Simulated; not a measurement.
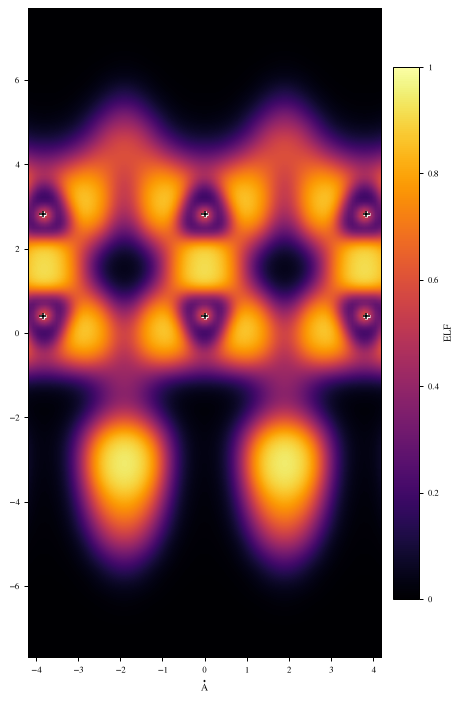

The electron localisation function on a plane through atoms (crosses mark nuclei in the plane).

All numbers below come from DFT PBEsol, scalar-relativistic, plane waves, PAW.

Candidates:
A. Si (slab), a = 3.84 Å, b = 3.84 Å, c = 24.06 Å, α = 90.00°, β = 90.00°, γ = 120.00°. Relaxed with some atoms held in place (force components of up to 0.8 eV/Å remain on those).
B. Sn, a = 6.54 Å, b = 6.54 Å, c = 6.54 Å, α = 90.00°, β = 90.00°, γ = 90.00°. Space group Fd-3m.
C. Si7F (slab), a = 3.84 Å, b = 3.84 Å, c = 27.61 Å, α = 90.00°, β = 90.00°, γ = 120.00°. Relaxed with some atoms held in place (force components of up to 0.6 eV/Å remain on those); spin-polarised.

Which system is this?

Answer. Candidate A: Si on the (100) plane of the calculation cell, a cut from vacuum to vacuum, which holds Si. Si–Si (2.41 Å): the ELF peaks at about 0.90 between the atoms.

Run times: 3 timed runs behind this (inputs of 2 to 8 atoms) needed 22 s to 7.3 min of wall time each, on 1 to 2 threads of Intel Xeon 6975P-C (Granite Rapids) or Intel Xeon Platinum 8375C (Ice Lake). The hosts were shared, so the times are rough. The program was a development build.
